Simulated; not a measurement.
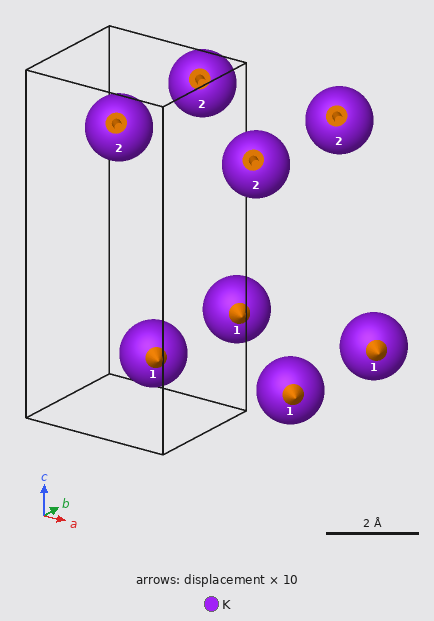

A relaxation of a crystal of K (built on the database_63 type). The starting structure is drawn; orange arrows show the displacements (the part carried along by the change of the cell is left out), 10 times their true length.

The picture is a ball-and-stick view of the cell of the calculation, repeated 2 × 2 × 1 with one cell outlined, seen slightly off an axis.

Case: structure listed in a database for this formula (Cmcm, No. 63).

Level of theory: DFT PBEsol, scalar-relativistic, plane waves, PAW. (plane-wave cutoff 420 eV; k-point mesh 10 × 10 × 6; occupations gaussian; smearing width 0.1 eV; no spin polarisation; cell and atoms relaxed; force threshold 0.01 eV/Å; at most 80 steps)

Question: What did the optimiser do to the structure, and how much energy did it gain?

Answer: Over 6 accepted moves (7 points after the start) the energy falls by 5.5 meV per atom. The largest force component goes from 0.0019 to under 0.0001 eV/Å. The pressure goes from −0.26 to 0.00 GPa. The SCF was repeated once at an unchanged geometry on a basis and grid sized afresh for the cell, which shifted the energy by less than 0.05 meV per atom at most. The largest moves relative to the cell, 0.083 Å, are those of K1 and K2. K1 goes along [1 −1 0]. Cell: a = b 4.725 → 4.660 Å (−1.4 %), c 7.812 → 7.528 Å (−3.6 %), γ 117.9° → 119.5°. Volume −7.7 %. The space group, which depends on the tolerance, stays Cmcm (No. 63). The run took of the order of 40 core-seconds on a shared host.
